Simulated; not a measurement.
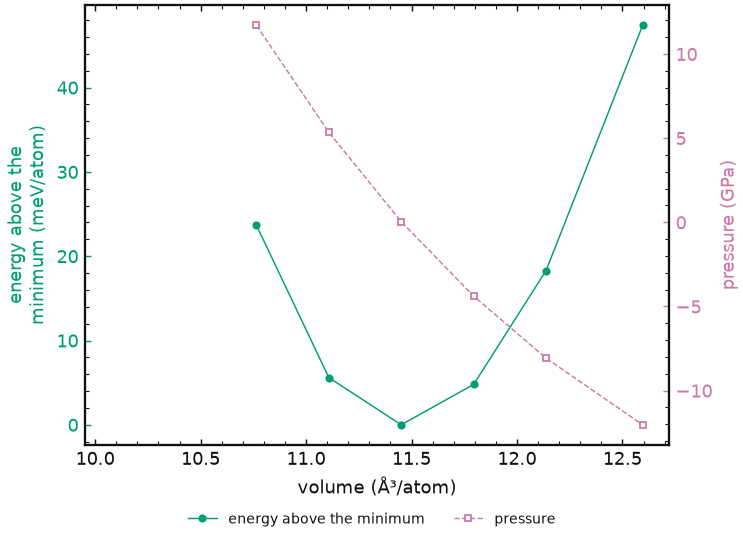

Plotted: energy above the minimum and pressure against volume for Cu, space group P6_3/mmc (No. 194).

Starting cell:
```cif
data_structure
_symmetry_space_group_name_H-M 'P 1'
_symmetry_Int_Tables_number 1
_cell_length_a 2.5305
_cell_length_b 2.5305
_cell_length_c 4.1299
_cell_angle_alpha 90.000
_cell_angle_beta 90.000
_cell_angle_gamma 120.000
_cell_volume 22.90
loop_
_atom_site_label
_atom_site_type_symbol
_atom_site_fract_x
_atom_site_fract_y
_atom_site_fract_z
_atom_site_occupancy
Cu1 Cu 0.33333 0.66667 0.25000 1
Cu2 Cu 0.66667 0.33333 0.75000 1
```

How it was computed, with an electronic-structure code: third-order Birch-Murnaghan fit to density functional energies at scaled volumes of the given relaxed cell, shape and atoms relaxed at each volume (as far as symmetry leaves them free); energies count from the fitted minimum; plane waves with PAW datasets, Γ-centred k mesh. Level: r2SCAN, no spin polarisation.

wave cutoff 500 eV; k mesh 18×18×10; occupations Gaussian; smearing width 0.1 eV.

The points at volume 10.077 Å³/atom and 10.421 Å³/atom are left out of the plot. What values does the calculation give there?

| volume (Å³/atom) | energy above the minimum (meV/atom) | pressure (GPa) |
| --- | --- | --- |
| 10.077 | 107.6 | 28.50 |
| 10.421 | 56.7 | 19.34 |

Wall-clock times with 2 atoms in the input, where recorded: r2SCAN fixed-volume relaxation (7 runs), 12 to 14 s each on one thread of Intel Xeon 6975P-C (Granite Rapids); r2SCAN cell relaxation, 46 s on one thread of AMD EPYC 7R43 (Zen 3). The times give a sense of scale, and aren't a controlled comparison. The hosts were shared, and the program was a development build.
